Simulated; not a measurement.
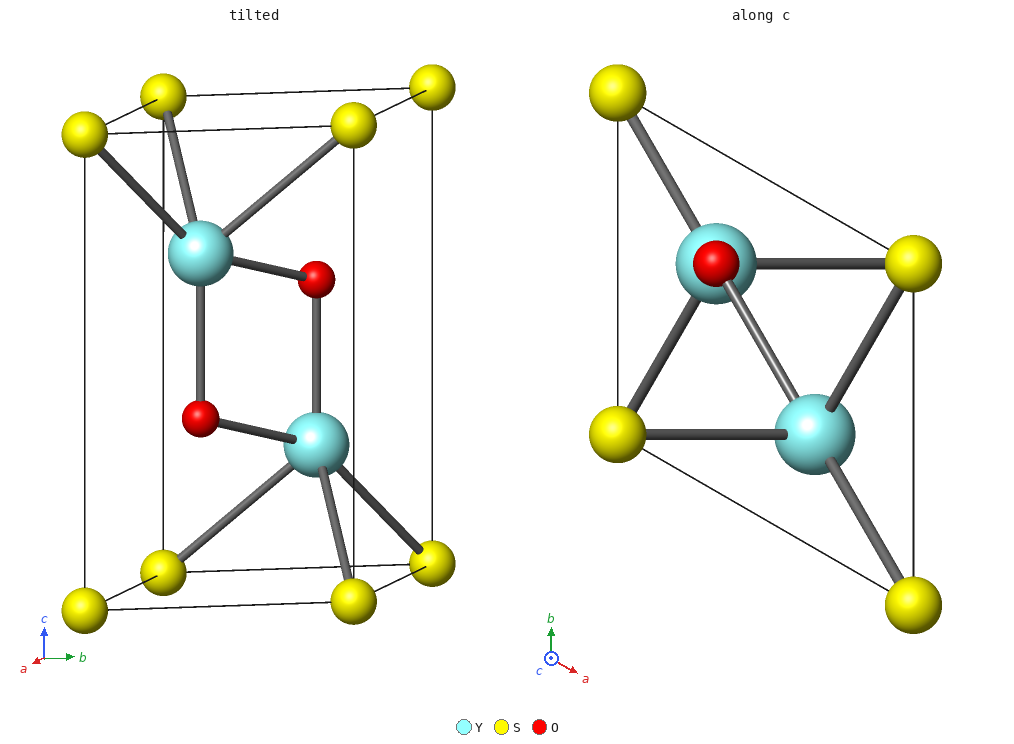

Ball-and-stick representation of a periodic structure, projected slightly off an axis and along the c axis. The simulation cell is outlined; an atom on or near a face, edge or corner is repeated at each equivalent position.

Input used:
```yaml
crystal:
  lattice:
    - [3.905032861, 0.0, 0.0]
    - [-1.9525164305, 3.3818576602, 0.0]
    - [0.0, 0.0, 6.7946654265]
  atoms:
    - { symbol: "Y", position: [0.6666666667, 0.3333333333, 0.71722436] }
    - { symbol: "Y", position: [0.3333333333, 0.6666666667, 0.28277564] }
    - { symbol: S, position: [0.0, 0.0, 0.0] }
    - { symbol: O, position: [0.3333333333, 0.6666666667, 0.62951527] }
    - { symbol: O, position: [0.6666666667, 0.3333333333, 0.37048473] }
basis:
  ecutwfc: 420
kpoints:
  mp_grid: { grid: [9, 9, 4] }
hamiltonian:
  xc: lda
scf:
  occupations: { method: gaussian, width: 0.05 }
output:
  forces: true
  stress: true
  eigenvalues: true
  write_density: true
  write_potential: true
  elf: true
  volumetric_format: npy
```
Run as:
```sh
dft run input.yaml --threads 1 --pin off --max-ram 1228MiB --backend cpu --events-out ev --progress --plain --runs-dir out
```

Theory: DFT LDA, scalar-relativistic, plane waves, PAW. Numerical settings: plane-wave cutoff 420 eV, the zone sampled with 9×9×4 points, Gaussian smearing of 0.05 eV, no spin polarisation.

How large a gap does the method give, if there is one?

Answer. A semiconductor at this level, with a gap of 2.78 eV on the k-mesh (the true edges may lie between mesh points, so the gap can be somewhat smaller).

Under what pressure is the structure?

Answer. The computed pressure is -15.0 GPa (stretched: it would shrink).

The model was built from a structure listed in the Materials Project. The cell was then strained or its atoms displaced on purpose. It was run through an electronic-structure code as a DFT input.

At this level of theory the cell isn't at rest (stretched, at -15 GPa and force components up to 0.7 eV/Å), so its distances can differ from those at equilibrium, the more so the softer the solid.

Run time: the LDA single point behind this (5 atoms in its input) took 11 s (wall time) on one thread (processor not recorded). The program was a development build.
